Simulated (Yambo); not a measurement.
System: zincblende InAs, space group F-43m (No. 216), 2 atoms in the primitive cell, cell squeezed; cubic a = 5.784 Å. Starting point: PBEsol, PseudoDojo 0.4.1 SR PBEsol standard, no spin polarisation, no spin-orbit coupling, 4×4×4 k mesh, 1143 eV cutoff, fixed occupations (Yambo). Many-body step: G0W0 with frequency dependence of W plasmon pole, bands in the response 114, bands in the self-energy 114, cutoff of the response matrix 6 Ry and cutoff of exchange and Vxc 84 Ry.

In PBEsol the smallest gap over these k points is 0.39 eV, with direct gaps of 0.39 eV at Γ.

Q: What does G0W0 give?

A: Over the k points that were corrected, the smallest gap goes from 0.39 eV in PBEsol (direct at Γ) to 1.08 eV in G0W0 (direct at Γ), a change of +0.69 eV. The quasiparticle weight (renormalisation factor) is 0.81 for the top filled and first empty levels.

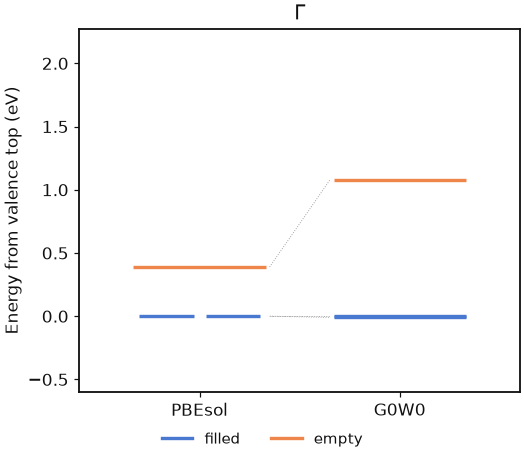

Levels at Γ in PBEsol and in G0W0, each set counted from its own valence top. Only the states that were corrected are drawn, so degenerate partners can be missing.

| k point | PBEsol direct gap (eV) | G0W0 direct gap (eV) |
| --- | --- | --- |
| Γ | 0.39 | 1.07 |

The k mesh is coarse (spacing up to 0.47 Å⁻¹), so the values aren't converged. The potentials hold a filled d shell without the s and p states of that shell, which can shift GW gaps by tenths of an eV, either way. Spin-orbit coupling is left out, which matters for In and As. Bands, cutoffs and mesh are finite, so these values aren't at the basis limit.

Run time: the Yambo run behind this (2 atoms in its input) took 2.4 min (wall time) on one thread of Arm Neoverse V2. The host was shared with other jobs. The ground-state run before it isn't counted.
